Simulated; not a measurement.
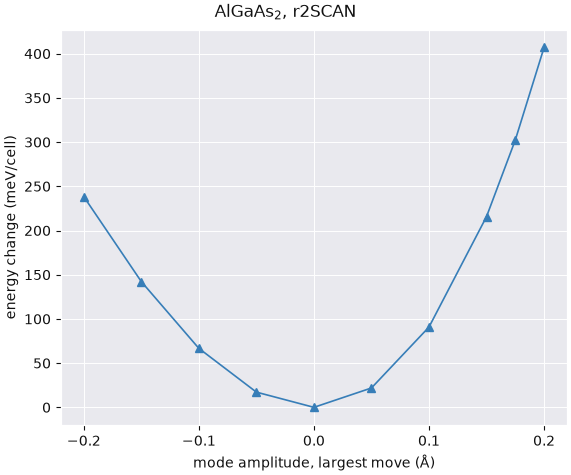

The plot gives the computed energy change against mode amplitude for AlGaAs₂, space group R3m (No. 160).

Starting cell:
```yaml
crystal:
  lattice:
    - [2.00566, 1.15797, 6.54588]
    - [-2.00566, 1.15797, 6.54588]
    - [0.00000, -2.31594, 6.54588]
  atoms:
    - { symbol: Al, position: [0.99976, 0.99976, 0.99976] }
    - { symbol: Ga, position: [0.50013, 0.50013, 0.50013] }
    - { symbol: As, position: [0.12484, 0.12484, 0.12484] }
    - { symbol: As, position: [0.62527, 0.62527, 0.62527] }
```

Displacement pattern for amplitude 1 (x, y, z for each atom, in the order of the cell):
```
atom     x     y      z
 Al1  0.00  0.00   1.00
 Ga2  0.00  0.00  -0.02
 As3  0.00  0.00  -0.22
 As4  0.00  0.00  -0.12
```

Computed with an electronic-structure code: a normal mode of the cell frozen into a crystal at growing amplitude, by plane-wave density functional theory with PAW datasets, free energies less that of the undisturbed cell, pressure positive in compression; scalar-relativistic. Level: r2SCAN, no spin polarisation.

```
       setting                   value
   wave cutoff                  500 eV
        k mesh                12×12×12
   occupations                Gaussian
smearing width                 0.05 eV
       k shift  (0, 0, 0) (mesh steps)
         start                as given
```

From this curve and the settings, what does the calculation give for the force along the mode, pressure and gap on the k mesh at the same points?

The force along the mode falls from 2.09 eV/Å at mode amplitude −0.200 Å to −4.57 eV/Å at 0.200 Å, and changes sign near −0.002 Å. The pressure goes from 0.762 GPa at mode amplitude −0.200 Å to 1.311 GPa at 0.200 Å, not monotonically, with a low of 0.072 GPa at 0.000 Å. The gap on the k mesh stays open and runs from 1.068 eV at mode amplitude −0.200 Å to 0.865 eV at 0.200 Å, with its largest value, 1.343 eV, at 0.000 Å.

```csv
"mode amplitude, largest move (Å)",force along the mode (eV/Å),pressure (GPa),gap on the k mesh (eV)
-0.200,2.09,0.762,1.068
-0.150,1.73,0.489,1.138
-0.100,1.27,0.270,1.212
-0.050,0.69,0.125,1.287
0.000,-0.02,0.072,1.343
0.050,-0.88,0.137,1.263
0.100,-1.91,0.345,1.156
0.150,-3.12,0.725,1.021
0.175,-3.82,0.990,0.945
0.200,-4.57,1.311,0.865
```

Note: reference crystal is not relaxed.

Run times: 10 of the runs behind this (r2SCAN single point; inputs of 4 atoms) needed 19 s to 6.5 min of wall time each (median 20 s), on 1 to 2 threads of AMD EPYC (Zen 3) or Intel Xeon 6975P-C (Granite Rapids). Launch command of the longest: `dft run input.yaml --threads 1 --pin off --max-ram 2560MiB --backend cpu --events-out ev --progress --plain --runs-dir out`. The hosts were shared, and the program was a development build.
